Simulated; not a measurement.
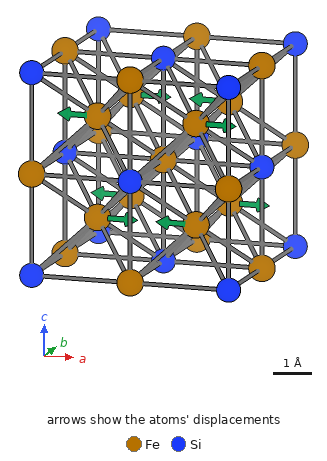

One vibrational mode of solid Fe₃Si at the zone centre. The green arrows are the displacements of the atoms (eigenvector over the root of the mass), of arbitrary overall length and sign. The picture is a ball-and-stick view of the conventional cell (4 times the calculation's cell), seen from a free direction. Lengths and directions refer to the drawn axes.

All numbers below come from DFT PBE, scalar-relativistic, plane waves, PAW.

Input
```yaml
crystal:
  lattice:
    - [0.0, 2.7999331681, 2.7999331681]
    - [2.7999331681, 0.0, 2.7999331681]
    - [2.7999331681, 2.7999331681, 0.0]
  atoms:
    - { symbol: Fe, position: [0.5, 0.5, 0.5], spin: 2.76 }
    - { symbol: Fe, position: [0.25, 0.25, 0.25], spin: 1.4 }
    - { symbol: Fe, position: [0.75, 0.75, 0.75], spin: 1.4 }
    - { symbol: Si, position: [0.0, 0.0, 0.0] }
basis:
  ecutwfc: 420
kpoints:
  mp_grid: { grid: [14, 14, 14] }
hamiltonian:
  xc: pbe
scf:
  occupations: { method: gaussian, width: 0.2 }
output:
  eigenvalues: true
  populations: true
magnetization:
  spin_polarized: true
phonons:
  method: dfpt
  eigenvectors: true
```

Run as
```bash
dft run input.yaml --threads 1 --pin off --max-ram 2560MiB --backend cpu --events-out ev --progress --plain --runs-dir out
```

The frequencies depend somewhat on the k-mesh and the smearing.

> What mode is this, and where does it lie in the spectrum?

This is the T₂g mode (triply degenerate; one member of the set is drawn) at 261 cm⁻¹, optical level 2 of 3, counted from below, Raman-active by symmetry. The Fe (4b) and Si atoms stay at rest; atoms of one kind move against one another, with no net shift of their sublattice.

Time and hardware: the PBE phonon run behind this took 20 min (wall time) on one thread of Intel Xeon at 2.5 GHz (Skylake/Cascade Lake), with a peak memory of 1.6 GiB. The host was shared, so the time is rough. The program was a development build.
